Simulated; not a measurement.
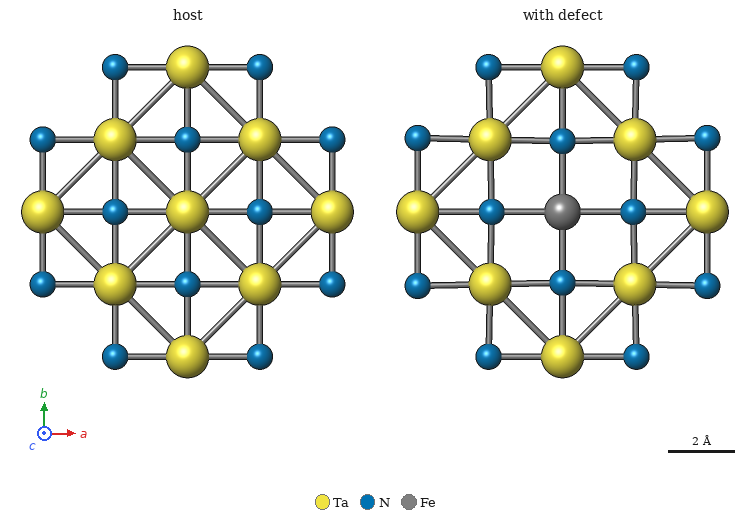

Left: perfect TaN. Right: the same region with one point defect, after relaxing the atoms in a supercell of 16 sites. The picture is a ball-and-stick view of the atoms within 5.0 Å of one point, in a slice 4.2 Å thick across the line of sight, seen along the c axis.

Method: DFT PBE, scalar-relativistic, plane waves, PAW. Set-up: plane-wave cutoff 420 eV; k-point mesh 1 × 1 × 1; occupations gaussian; smearing width 0.1 eV; collinear spin. The cell is small and the k-mesh coarse, so the numbers are rough. The axes drawn are those of the host's conventional cell.

**What kind of defect was made?**

A tantalum atom is replaced by iron.

The charge state of the cell is 0.

**How does the lattice respond?**

In the host the Ta atom has 6 N at 2.21 Å; the Fe atom ends with 6 N at 2.16 Å. Of the host's atoms, a nitrogen atom moves furthest from its site, by 0.05 Å. The cell's net moment is 3.00 μB. Relaxing the atoms from the host's sites lowers the energy by 0.08 eV. At a tolerance of 0.02 Å the relaxed supercell has space group Fm-3m.

Wall-clock times with 16 atoms in the input, where recorded: PBE single point, 0.62 s; PBE relaxation, 4.4 s. They ran on 4 threads of Arm Neoverse V2. Each time covers all that its run computed. The machines were shared, and the program was a development build.
